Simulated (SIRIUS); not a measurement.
**A series of single points on Y**

System: Y (Fm-3m, 1 atom in the cell).
Method: Kohn-Sham DFT of a periodic cell, PBE, dojo-sr-pbe-0.4.1-standard, no spin polarisation (SIRIUS 7.10.0).

The 7 runs differ only in the geometry, by an even scaling of the cell at fixed fractional positions. The structure derives from a Materials Project entry.

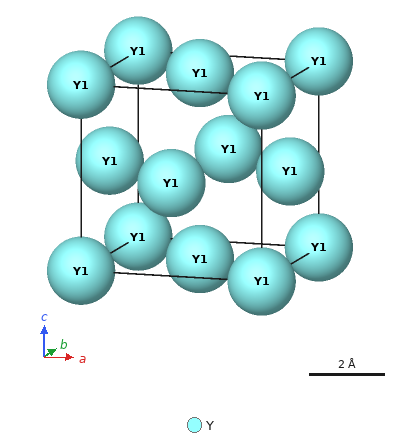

Figure 1. The structure of run 4 (spheres-only view of the cell 4 times as large as that of the calculation, set on its symmetry axes, seen slightly off an axis; atoms are numbered from 1 in the order of the input).

## Input of run 4
```
{
  "control": {
    "processing_unit": "cpu",
    "verbosity": 2,
    "num_bands_to_print": 12,
    "print_forces": true,
    "print_stress": true
  },
  "parameters": {
    "electronic_structure_method": "pseudopotential",
    "xc_functionals": ["XC_GGA_X_PBE", "XC_GGA_C_PBE"],
    "gk_cutoff": 8.5,
    "pw_cutoff": 17.0,
    "ngridk": [9, 9, 9],
    "shiftk": [0, 0, 0],
    "smearing": "fermi_dirac",
    "smearing_width": 0.0018374661,
    "num_bands": 12,
    "num_mag_dims": 0,
    "num_dft_iter": 100,
    "energy_tol": 1e-08,
    "density_tol": 1e-06
  },
  "iterative_solver": {
    "type": "davidson",
    "min_tolerance": 1e-10
  },
  "mixer": {
    "type": "anderson",
    "beta": 0.7,
    "max_history": 8
  },
  "settings": {
    "tol_ne": 1e-10
  },
  "unit_cell": {
    "lattice_vectors": [
      [0.0, 4.822564178161, 4.822564178161],
      [4.822564178161, 0.0, 4.822564178161],
      [4.822564178161, 4.822564178161, 0.0]
    ],
    "atom_coordinate_units": "lattice",
    "atom_types": ["Y"],
    "atom_files": {
      "Y": "Y.json"
    },
    "atoms": {
      "Y": [
        [0.0, 0.0, 0.0]
      ]
    }
  }
}
```

Command:
```bash
upf_to_json Y.upf
OMP_NUM_THREADS=1 sirius.scf --input=sirius.json --output=out.json --task=0
```

Lattice vectors (Å) and fractional positions of run 4:
```
   0.000000    2.551991    2.551991
   2.551991    0.000000    2.551991
   2.551991    2.551991    0.000000
Y   0.000000  0.000000  0.000000
```

Run 6 differs from it as follows:
```diff
-      [0.0, 4.822564178161, 4.822564178161],
-      [4.822564178161, 0.0, 4.822564178161],
-      [4.822564178161, 4.822564178161, 0.0]
+      [0.0, 4.886026247593, 4.886026247593],
+      [4.886026247593, 0.0, 4.886026247593],
+      [4.886026247593, 4.886026247593, 0.0]
```

## Results, with one run withheld

| run | volume per atom (Å³) | free energy per atom, from the lowest run given (meV) | pressure (GPa) |
| --- | --- | --- | --- |
| 1 | 31.246 | 6.65 | 1.67 |
| 2 | 31.911 | 1.53 | 0.77 |
| 3 | 32.576 | 0.00 | −0.06 |
| 4 | 33.240 | 1.77 | −0.82 |
| 5 | 33.905 | 6.57 | −1.52 |
| 6 | 34.570 | ? | ? |
| 7 | 35.235 | 24.37 | −2.77 |

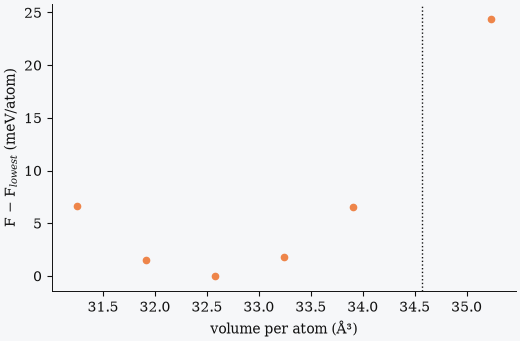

Figure 2. Free energy per atom of the runs given; the dotted line marks run 6.

What should run 6 give?

A cubic polynomial in V^(−2/3) (the Birch–Murnaghan form), fitted to the 6 runs given, misses them by under 0.01 meV per atom. With x = V^(−2/3) − 0.09725 Å⁻², it reads F = 0.67901 − 1598.4 x + 9.3935e+05 x² − 4.5802e+06 x³ (meV per atom). At run 6 it gives 14.18 meV per atom, and the run itself gives 14.18. The slope of the fit gives a pressure −dF/dV of −2.15 GPa there, and the run prints −2.17 GPa. The fit has its minimum at 32.543 Å³ per atom, where V d²F/dV² gives 39.1 GPa: the bulk modulus at this level, since symmetry fixes the shape and the positions.

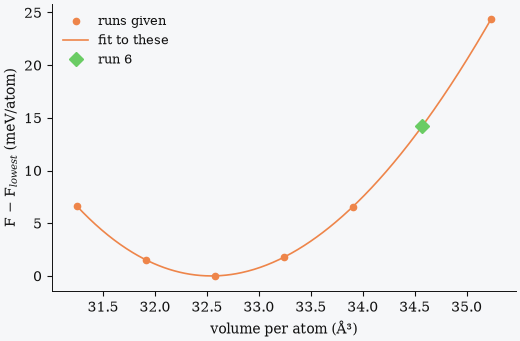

Figure 3. The fit and the withheld run.

## Some lines of the output (run 6)
```
[...]
[find] Efermi                         :       0.33185555
[find] Total energy                   :     -40.79642641 (Ha),     -81.59285283 (Ry)
[find] Free energy (E-TS)             :     -40.79693922 (Ha),     -81.59387843 (Ry)
[find] Efermi                         :       0.33186801
[find] Total energy                   :     -40.79642643 (Ha),     -81.59285285 (Ry)
[find] Free energy (E-TS)             :     -40.79693924 (Ha),     -81.59387848 (Ry)
[find] Efermi                         :       0.33186663
[find] Free energy (E-TS)             :     -40.79693925 (Ha),     -81.59387849 (Ry)
[find] Efermi                         :       0.33186509
[find] Total energy                   :     -40.79642642 (Ha),     -81.59285283 (Ry)
[find] Efermi                         :       0.33186512
[find] Efermi                         :       0.33186514
[find] Efermi                         :       0.33186508
[find] Efermi                         :       0.33186510
```

Timing: 7 timed runs behind this (PBE single point) took 18 to 23 s of wall time each (median 21 s), on one thread of Arm Neoverse V2. The hosts were shared with other jobs, which can slow a run.
